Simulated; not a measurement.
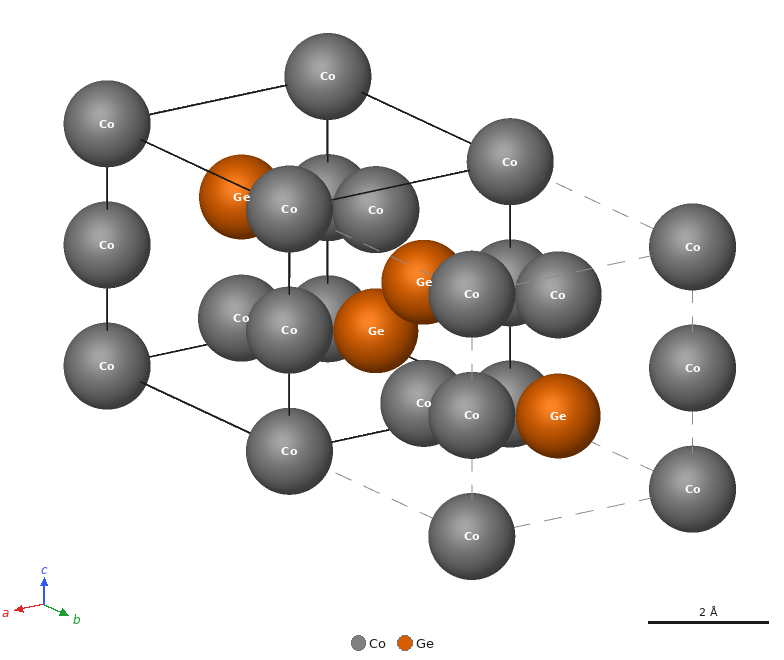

A spheres-only rendering, viewed from a general direction. The solid box is one conventional unit cell, and 1×2×1 cells are shown. Cell: a = 3.947 Å, b = 3.947 Å, c = 4.932 Å, α = 90.00°, β = 90.00°, γ = 120.00°.

The solid is Co2Ge. Its lattice is primitive hexagonal, its space group P6_3/mmc (No. 194). This arrangement goes by the name Ni₂In type. The cell comprises 2 formula units: 4 Co, 2 Ge. The Ge atoms are each bonded to eleven Co at about 2.3 to 2.6 Å. Co takes two kinds of site: 2d with six Co and five Ge (about 2.6 Å to Co, 2.3 to 2.5 Å to Ge); 2a with eight Co and six Ge (about 2.5 to 2.6 Å to Co, 2.6 Å to Ge).

Provenance: a structure listed in the Materials Project. The final geometry of a relaxation with DFT PBEsol, scalar-relativistic, plane waves, PAW is shown.

A run of the PBEsol cell relaxation behind this (6 atoms in its input) took 2.8 min on one thread of Arm Neoverse N1, with a peak memory of 0.59 GiB. The host was shared, so the time is rough. The program was a development build.
